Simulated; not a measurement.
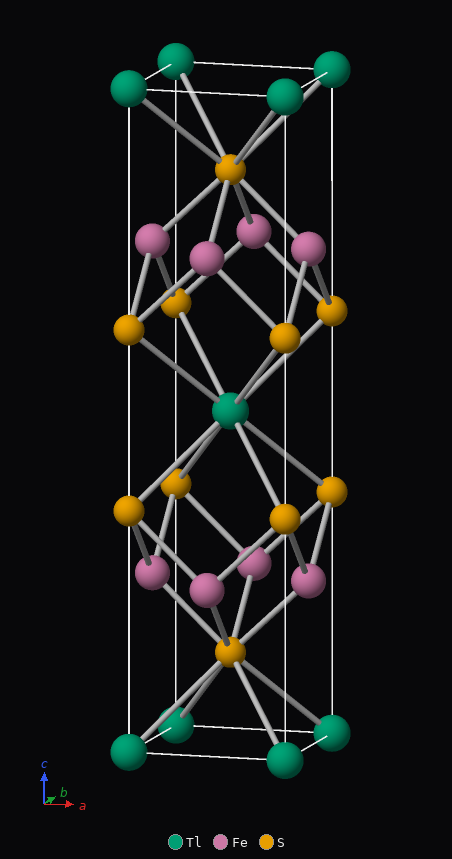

The image is a ball-and-stick drawing of a crystal, viewed slightly off an axis. Atoms at the boundary of the conventional unit cell (the box) are drawn once for each face, edge or corner they touch. Cell: a = 3.45 Å, b = 3.45 Å, c = 14.24 Å, α = 90.00°, β = 90.00°, γ = 90.00°.

The initial geometry was a structure listed in the Materials Project. The cell was then strained or its atoms displaced on purpose. It was run through an electronic-structure code as a DFT input.

### Describe the arrangement of the atoms.

The compound is TlFe2S2. The atoms follow space group I4/mmm (No. 139); the Bravais lattice is body-centred tetragonal. The cell holds 10 atoms (2 Tl, 4 Fe, 4 S), Z = 2. About every Tl there are eight S in a distorted cubic arrangement at about 3.1 Å. The coordination shell of Fe holds four S in a distorted tetrahedral arrangement at about 2.4 Å. The coordination shell of S holds four Tl and four Fe (about 3.1 Å to Tl, 2.4 Å to Fe). Not all metal-metal contacts are counted. The bonds build a three-dimensional framework.

All computed values are from DFT PBEsol, scalar-relativistic, plane waves, PAW. Settings: a 420 eV plane-wave basis, k-points about 0.18 Å⁻¹ apart, Gaussian smearing of 0.1 eV, collinear spins.

### Which atoms carry magnetic moments in this run, and how do they order?

The state reached is ferromagnetic. Sizes: Fe 2.6 μB; net moment 5.7 μB in the run's cell of 5 atoms.

### Is the electronic structure metallic or gapped?

A metal: bands cross the Fermi level.

### Does this geometry sit at a stationary point of the energy?

No. The largest force is 1.11 eV/Å, on S. The pressure is 1.3 GPa. The stress isn't hydrostatic: its largest component is 3.5 GPa in size.

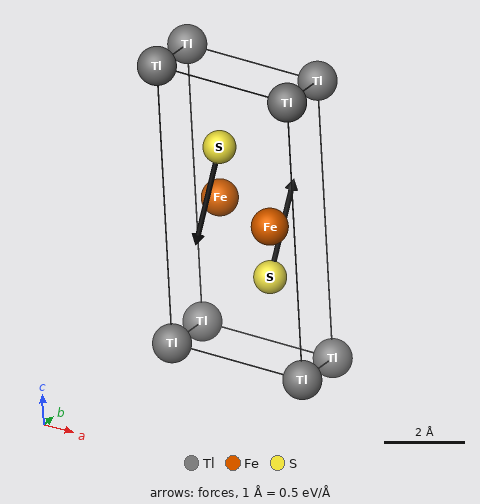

The forces as arrows. The run's cell of 5 atoms is drawn in a reduced setting, so axes and origin can differ from the first picture.

Run time: the PBEsol single point behind this (5 atoms in its input) took 1.8 min of wall time on one thread (processor not recorded). Command: `dft run input.yaml --threads 1 --pin off --max-ram 2560MiB --backend cpu --events-out ev --progress --plain --runs-dir out`. The program was a development build.
